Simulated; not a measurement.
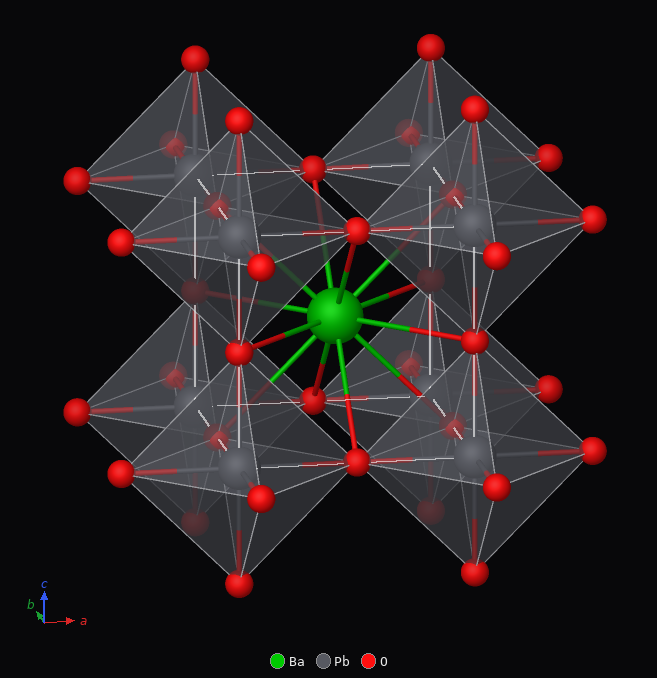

Crystal structure, polyhedral style, seen slightly off an axis. Atoms at the boundary of the conventional unit cell (the box) are drawn once for each face, edge or corner they touch. Some neighbours outside the box are added.

The cell is given by a = 4.282 Å, b = 4.282 Å, c = 4.282 Å, α = 90.00°, β = 90.00°, γ = 90.00°.

Sticks mark Ba–O up to 3.65 Å, O–Pb up to 2.70 Å (cut-off distances).

The composition is BaPbO₃.

Question: Identify the space group.

Answer: Pm-3m (No. 221), with Ba on 1b, Pb on 1a and O on 3d.

Question: What lies around Ba?

Answer: Twelve O in a cuboctahedral arrangement at about 3.0 Å.

Question: What is Pb bonded to?

Answer: Six O in an octahedral arrangement at about 2.1 Å.

Question: How far does the bonding extend?

Answer: The bonds build a three-dimensional framework.

The model was built from a structure listed in the Materials Project. Earlier steps of the study may have refined or changed the cell and positions. A calculation with the program used it as input.

Run time: a run of the PBEsol single point behind this (5 atoms in its input) took 4 s (wall time) on one thread of Arm Neoverse V2, with a peak memory of 0.37 GiB. The host was shared, so the time is rough. The program was a development build.
